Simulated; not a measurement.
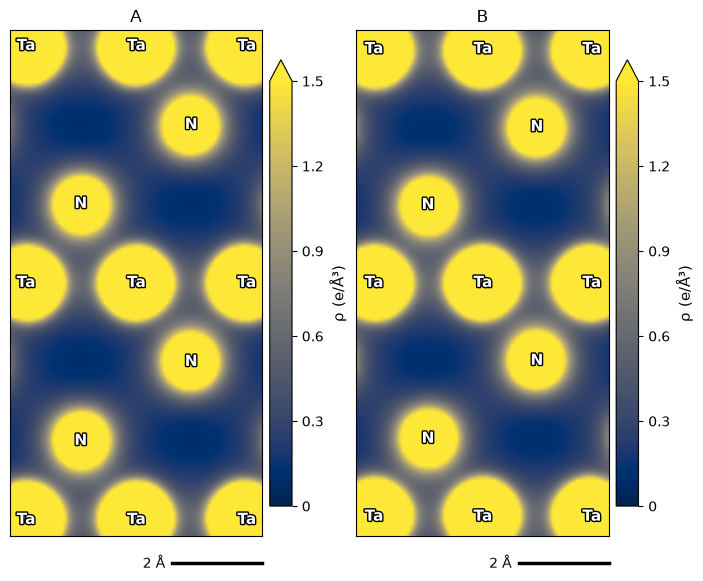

TaN. The valence pseudo-density of two cells that differ in size, on the (110) plane of each (indices in the axes of the calculation cell), at one length scale and on one colour scale: A has 9.9 Å³ an atom and B 9.5.

Level of theory: Kohn-Sham DFT of a periodic cell, PBE, built-in PAW.

What does the compression do to the bonding and the properties?

From the larger cell to the smaller, Ta–Ta goes from 2.46 to 2.43 Å; Ta–N goes from 2.15 to 2.12 Å, and the density at its midpoint from 0.63 to 0.67 e/Å³; the pressure goes from 59 to 83 GPa.

Time and hardware: two timed runs behind this (PBE single point; inputs of 4 atoms) needed 2.7 s of wall time each, on one thread of Intel Xeon at 2.3 GHz. The hosts were shared, so the times are rough. The program was a development build.
